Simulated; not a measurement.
## What a change does: single-point calculation on Ti$_{3}$Al$_{5}$

System: Ti$_{3}$Al$_{5}$ (P4/mmm, 8 atoms in the cell).
Method of run 1: DFT r2SCAN, scalar-relativistic, plane waves, PAW, no spin polarisation.

The structure derives from a Materials Project entry. Text and figures count atoms from 1; the logs count them from 0 in places.

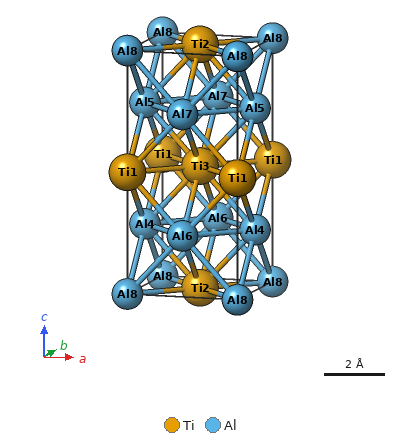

Figure 1. The structure (ball-and-stick view of the cell of the calculation, seen slightly off an axis; atoms are numbered from 1 in the order of the input). An atom can appear more than once, as a periodic image. Near neighbours in the periodic cell (some may lie outside the picture): Ti has 8 Al at 2.85 Å and 4 Ti at 2.75 Å; Ti has 12 Al at 2.75 to 2.85 Å; Al has 6 Al at 2.75 to 2.85 Å and 6 Ti at 2.85 Å; Al has 8 Al at 2.85 Å and 4 Ti at 2.75 Å.

### The input, run 1
```yaml
crystal:
  lattice:
    - [3.89538318, 0.0, 0.0]
    - [0.0, 3.89538318, 0.0]
    - [0.0, 0.0, 8.32602421]
  atoms:
    - { symbol: Ti, position: [0.0, 0.0, 0.5] }
    - { symbol: Ti, position: [0.5, 0.5, 0.0] }
    - { symbol: Ti, position: [0.5, 0.5, 0.5] }
    - { symbol: Al, position: [0.0, 0.5, 0.25048797] }
    - { symbol: Al, position: [0.0, 0.5, 0.74951203] }
    - { symbol: Al, position: [0.5, 0.0, 0.25048797] }
    - { symbol: Al, position: [0.5, 0.0, 0.74951203] }
    - { symbol: Al, position: [0.0, 0.0, 0.0] }
basis:
  ecutwfc: 500
kpoints:
  mp_grid: { grid: [10, 10, 4] }
hamiltonian:
  xc: r2scan
scf:
  occupations: { method: gaussian, width: 0.1 }
output:
  forces: true
  stress: true
  eigenvalues: true
  populations: true
```

Launched with:
```bash
dft run input.yaml --threads 2 --pin off --max-ram 5120MiB --backend cpu --events-out ev --progress --plain --runs-dir out
```

Hardware: 2 threads of Intel Xeon @ 2.50GHz (Skylake/Cascade Lake), 189 GiB of memory available, shared host.

### Output, shortened to warnings, some set-up lines, iterations and results (run 1)
```
Basis set: ecut = 500 eV, 3159 PW (Γ), exchange–correlation on 120×120×256 points (64 copies of the dense FFT grid, shifted against one another)
Symmetry: 16 space group operations
k-points: 63 of 400
Initial density: superposition of atomic densities (neutral atoms: chi_scale 0, normalization atom), corrected by the library's trained network
[...]
SCF iter   1: F=—  HF=-10218.615965 eV  |F-HF|=—  |Δ(HF+E_count)|=         —  Δρ=1.65e-2  dr2=7.59e-1  dr2_τ=7.67e-2  ethr=1.77e-3  ⟨swp⟩=7.0  Hψ=10162  notcnv=0
SCF iter   2: F=—  HF=-10218.717850 eV  |F-HF|=—  |Δ(HF+E_count)|=   1.02e-1  Δρ=1.45e-2  dr2=4.91e-1  dr2_τ=3.28e-2  ethr=1.49e-3  ⟨swp⟩=3.4  Hψ=4244  notcnv=0  defer=136
SCF iter   3: F=—  HF=-10218.687621 eV  |F-HF|=—  |Δ(HF+E_count)|=   3.02e-2  Δρ=3.60e-3  dr2=4.46e-2  dr2_τ=8.90e-4  ethr=9.63e-4  ⟨swp⟩=2.3  Hψ=2745  notcnv=0  defer=136
SCF iter   4: F=—  HF=-10218.686406 eV  |F-HF|=—  |Δ(HF+E_count)|=   1.21e-3  Δρ=1.86e-3  dr2=5.80e-3  dr2_τ=2.23e-4  ethr=8.75e-5  ⟨swp⟩=1.3  Hψ=2030  notcnv=0  defer=136
SCF iter   5: F=—  HF=-10218.687206 eV  |F-HF|=—  |Δ(HF+E_count)|=   8.00e-4  Δρ=2.43e-3  dr2=1.60e-2  dr2_τ=6.18e-4  ethr=1.14e-5  ⟨swp⟩=2.0  Hψ=3014  notcnv=0  defer=136  …
SCF iter   6: F=—  HF=-10218.686178 eV  |F-HF|=—  |Δ(HF+E_count)|=   1.03e-3  Δρ=3.60e-4  dr2=1.67e-4  dr2_τ=6.92e-6  ethr=1.14e-5  ⟨swp⟩=2.0  Hψ=2466  notcnv=0  defer=136
SCF iter   7: F=—  HF=-10218.686164 eV  |F-HF|=—  |Δ(HF+E_count)|=   1.41e-5  Δρ=5.30e-5  dr2=2.75e-6  dr2_τ=5.77e-7  ethr=3.28e-7  ⟨swp⟩=2.0  Hψ=2736  notcnv=0  defer=136
SCF iter   8: F=—  HF=-10218.686167 eV  |F-HF|=—  |Δ(HF+E_count)|=   3.06e-6  Δρ=2.21e-5  dr2=8.52e-7  dr2_τ=3.13e-8  ethr=5.39e-9  ⟨swp⟩=2.4  Hψ=3139  notcnv=0  defer=136
SCF iter   9: F=—  HF=-10218.686167 eV  |F-HF|=—  |Δ(HF+E_count)|=   5.17e-8  Δρ=6.56e-6  dr2=1.19e-7  dr2_τ=2.95e-9  ethr=1.67e-9  ⟨swp⟩=2.0  Hψ=2418  notcnv=0  defer=136
SCF iter  10: F=-10218.686167 eV  HF=-10218.686167 eV  |F-HF|=2.10e-8  |Δ(HF+E_count)|=   5.08e-9  Δρ=2.45e-6  dr2=2.24e-8  dr2_τ=3.43e-10  ethr=1.96e-10  ⟨swp⟩=8.5  Hψ=7455  …
SCF 1 converged in 10 iterations: F = -10218.686167 eV  dr2 = 2.24e-8
SCF converged after 10 iterations
Free energy (F): -10218.686167 eV
Harris-Foulkes:  -10218.686167 eV  (|F-HF|=2.10e-8)
Internal energy: -10218.661356 eV  (E = F + TS)
E sigma→0 (E₀):  -10218.673762 eV
Entropy (-TS):   -0.024812 eV (-3.101 meV/atom)
Fermi energy:    10.576856 eV
--- Per-component energies (eV) ---
  E_band       = -520.213046
  E_kinetic    = 940.730006
  E_local      = -3671.012926  (includes V_loc(G=0)·N_el)
  E_nonlocal   = 73.701882
  E_hartree    = 1611.231741
  E_xc         = -465.644226
  E_vxc        = -558.438949  (∫ρ·V_xc dr)
  E_paw        = -5538.585666  (= ΣΔE_a)
  E_vpaw       = -561.137898  (= ΣTr[D̂ρ^β])
  E_aug_tail   = 0.000286  (compensation charges beyond the density's cutoff)
  E_vtau       = 33.480409  (kinetic-family band-sum trace: ∫τ·v_τ [+ j·A + Jᵃ·Aᵃ] dr)
  E_ewald      = -3168.021540
  E_core_change = -1.060912  (= ΣΔE_core)
  E_smearing   = -0.024812  (= −TS)
  E_closure    = -0.000000  (closes the sum)
  Σ components = -10218.686167   (vs F -10218.686167, Δ=0.00e0)
--- Forces (eV/Å), atoms counted from 1 ---
  atom   1  Ti    -0.00000000     0.00000000     0.00000000
  atom   2  Ti     0.00000000    -0.00000000     0.00000000
  atom   3  Ti     0.00000000     0.00000000     0.00000000
  atom   4  Al     0.00000000     0.00000000     0.05503481
  atom   5  Al     0.00000000     0.00000000    -0.05503481
  atom   6  Al     0.00000000     0.00000000     0.05503481
  atom   7  Al     0.00000000     0.00000000    -0.05503481
  atom   8  Al    -0.00000000    -0.00000000     0.00000000
  max |Σ_I F_I| component: 9.42e-29 eV/Å
--- Stress (GPa, compression-positive) ---
        0.155666       0.000000       0.000000
        0.000000       0.155666       0.000000
        0.000000       0.000000       0.048280
  P = ⅓ Tr σ = 0.1199 GPa (1.199 kbar)
--- Löwdin populations: 8 sites ---
  site symbol       q [e]
     0     Ti     11.4862
     1     Ti     11.4600
     2     Ti     11.4901
     3     Al      3.2741
     4     Al      3.2741
     5     Al      3.2741
     6     Al      3.2741
     7     Al      3.1063
  spilling = 0.007076 (of n_electrons = 51.000000)
```

The input of run 2 differs as follows (lines with − go, lines with + come):
```diff
-  mp_grid: { grid: [10, 10, 4] }
+  mp_grid: { grid: [6, 6, 2] }
-  populations: true
```

What does this change do to the results?

The free energy of run 2 is 5.1 meV per atom higher, which measures how much it depends on this numerical setting. The largest force goes from 0.055 to 0.019 eV/Å. The number of SCF iterations is the same. The irreducible k-points go from 63 to 20. On the same kind of shared host run 2 took about 0.32 times as long.

### Output, shortened to warnings, some set-up lines, iterations and results (run 2)
```
Basis set: ecut = 500 eV, 3159 PW (Γ), exchange–correlation on 120×120×256 points (64 copies of the dense FFT grid, shifted against one another)
Symmetry: 16 space group operations
k-points: 20 of 72
Initial density: superposition of atomic densities (neutral atoms: chi_scale 0, normalization atom), corrected by the library's trained network
[...]
SCF iter   1: F=—  HF=-10218.565284 eV  |F-HF|=—  |Δ(HF+E_count)|=         —  Δρ=1.60e-2  dr2=6.73e-1  dr2_τ=7.59e-2  ethr=1.77e-3  ⟨swp⟩=7.2  Hψ=3174  notcnv=0
SCF iter   2: F=—  HF=-10218.676776 eV  |F-HF|=—  |Δ(HF+E_count)|=   1.11e-1  Δρ=1.43e-2  dr2=4.60e-1  dr2_τ=3.14e-2  ethr=1.32e-3  ⟨swp⟩=3.6  Hψ=1444  notcnv=0  defer=39
SCF iter   3: F=—  HF=-10218.645462 eV  |F-HF|=—  |Δ(HF+E_count)|=   3.13e-2  Δρ=3.53e-3  dr2=2.55e-2  dr2_τ=7.78e-4  ethr=9.02e-4  ⟨swp⟩=2.2  Hψ=890  notcnv=0  defer=39
SCF iter   4: F=—  HF=-10218.645293 eV  |F-HF|=—  |Δ(HF+E_count)|=   1.69e-4  Δρ=1.81e-3  dr2=6.47e-3  dr2_τ=2.15e-4  ethr=5.00e-5  ⟨swp⟩=1.9  Hψ=720  notcnv=0  defer=39
SCF iter   5: F=—  HF=-10218.646162 eV  |F-HF|=—  |Δ(HF+E_count)|=   8.69e-4  Δρ=2.23e-3  dr2=1.25e-2  dr2_τ=5.23e-4  ethr=1.27e-5  ⟨swp⟩=2.0  Hψ=834  notcnv=0  defer=39
SCF iter   6: F=—  HF=-10218.645285 eV  |F-HF|=—  |Δ(HF+E_count)|=   8.78e-4  Δρ=3.12e-4  dr2=1.31e-4  dr2_τ=6.57e-6  ethr=1.27e-5  ⟨swp⟩=2.0  Hψ=764  notcnv=0  defer=39
SCF iter   7: F=—  HF=-10218.645283 eV  |F-HF|=—  |Δ(HF+E_count)|=   1.19e-6  Δρ=6.12e-5  dr2=8.26e-6  dr2_τ=4.20e-7  ethr=2.56e-7  ⟨swp⟩=2.2  Hψ=923  notcnv=0  defer=39
SCF iter   8: F=—  HF=-10218.645285 eV  |F-HF|=—  |Δ(HF+E_count)|=   1.73e-6  Δρ=2.06e-5  dr2=5.33e-7  dr2_τ=3.24e-8  ethr=1.62e-8  ⟨swp⟩=2.0  Hψ=759  notcnv=0  defer=39
SCF iter   9: F=—  HF=-10218.645285 eV  |F-HF|=—  |Δ(HF+E_count)|=   9.71e-8  Δρ=6.43e-6  dr2=1.37e-7  dr2_τ=2.75e-9  ethr=1.96e-10  ⟨swp⟩=9.5  Hψ=2772  notcnv=0
SCF iter  10: F=-10218.645285 eV  HF=-10218.645285 eV  |F-HF|=1.14e-8  |Δ(HF+E_count)|=   3.89e-9  Δρ=2.25e-6  dr2=1.28e-8  dr2_τ=1.97e-10  ethr=1.96e-10  ⟨swp⟩=3.4  Hψ=1812  …
SCF 1 converged in 10 iterations: F = -10218.645285 eV  dr2 = 1.28e-8
SCF converged after 10 iterations
Free energy (F): -10218.645285 eV
Harris-Foulkes:  -10218.645285 eV  (|F-HF|=1.14e-8)
Internal energy: -10218.615941 eV  (E = F + TS)
E sigma→0 (E₀):  -10218.630613 eV
Entropy (-TS):   -0.029344 eV (-3.668 meV/atom)
Fermi energy:    10.558904 eV
--- Per-component energies (eV) ---
  E_band       = -519.812925
  E_kinetic    = 940.857125
  E_local      = -3671.523523  (includes V_loc(G=0)·N_el)
  E_nonlocal   = 73.775474
  E_hartree    = 1611.632509
  E_xc         = -465.642093
  E_vxc        = -558.455135  (∫ρ·V_xc dr)
  E_paw        = -5538.633267  (= ΣΔE_a)
  E_vpaw       = -561.222446  (= ΣTr[D̂ρ^β])
  E_aug_tail   = 0.000286  (compensation charges beyond the density's cutoff)
  E_vtau       = 33.492552  (kinetic-family band-sum trace: ∫τ·v_τ [+ j·A + Jᵃ·Aᵃ] dr)
  E_ewald      = -3168.021540
  E_core_change = -1.060912  (= ΣΔE_core)
  E_smearing   = -0.029344  (= −TS)
  E_closure    = -0.000000  (closes the sum)
  Σ components = -10218.645285   (vs F -10218.645285, Δ=0.00e0)
--- Forces (eV/Å), atoms counted from 1 ---
  atom   1  Ti    -0.00000000    -0.00000000     0.00000000
  atom   2  Ti     0.00000000    -0.00000000     0.00000000
  atom   3  Ti     0.00000000    -0.00000000     0.00000000
  atom   4  Al     0.00000000     0.00000000     0.01946751
  atom   5  Al     0.00000000     0.00000000    -0.01946751
  atom   6  Al     0.00000000     0.00000000     0.01946751
  atom   7  Al     0.00000000     0.00000000    -0.01946751
  atom   8  Al    -0.00000000    -0.00000000     0.00000000
  max |Σ_I F_I| component: 3.47e-18 eV/Å
--- Stress (GPa, compression-positive) ---
        0.175617       0.000000       0.000000
        0.000000       0.175617       0.000000
        0.000000       0.000000       0.148909
  P = ⅓ Tr σ = 0.1667 GPa (1.667 kbar)
```

### The two runs side by side

```csv
quantity,run 1,run 2
outcome,converged,converged
free energy per atom (eV),−1277.3358,−1277.3307
"energy per atom, smearing taken to zero (eV)",−1277.3342,−1277.3288
gap on the mesh (eV),0.00,0.00
pressure (GPa),0.12,0.17
largest force (eV/Å),0.055,0.019
SCF iterations,10,10
irreducible k-points,63,20
plane waves at Γ,3159,3159
wall time (shared host),46 s,15 s
```
